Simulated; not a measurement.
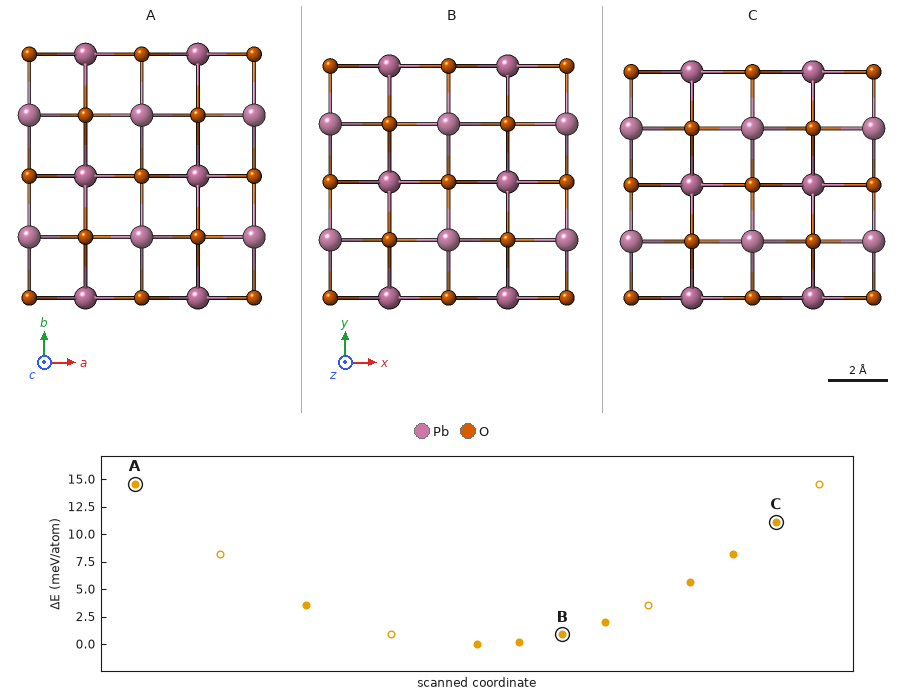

A scan of a crystal of PbO (P4/nmm) along one coordinate. x, y and z are the Cartesian axes of the input. Hollow markers are points alike by symmetry, not computed again. Style: ball-and-stick. Shown: the cell of the calculation, repeated 2 × 2 × 2 with one cell outlined, along the c axis.

All numbers below come from DFT PBEsol, scalar-relativistic, plane waves, PAW. Set-up: plane-wave cutoff 420 eV; k-point mesh 8 × 8 × 6; occupations gaussian; smearing width 0.05 eV; no spin polarisation. Energies (free energies at the smearing named) are counted from the cell as listed in its source, which wasn't relaxed.

What is being scanned?

The cell is strained along x and oppositely along y, with the atoms kept at their fractional coordinates. In the frames the strain is −0.04 (A), 0.01 (B), 0.035 (C). Of the computed points the lowest is at the strain 0.00, 0.0 meV/atom. At the ends of the scan the energy is 14.6 meV/atom (−0.04) and 14.6 meV/atom (0.04). The unrelaxed reference is under a pressure of 0.9 GPa. The distortion takes the space group from P4/nmm to Pmmn. At the strain −0.04 the cell of the drawing goes a 3.974 → 3.815 Å, b 3.974 → 4.133 Å.

Limits of the set-up: without a dispersion correction the spacing of layers or molecules that only dispersion holds together is unreliable.

Cost: 9 of the runs behind this (PBEsol single point; inputs of 4 atoms) needed 7.5 to 16 s of wall time each (median 12 s), on one thread of Arm Neoverse V1. Launch command: `dft run input.yaml --threads 1 --pin off --max-ram 2560MiB --backend cpu --events-out ev --progress --plain --runs-dir out`. The hosts were shared, and the program was a development build.
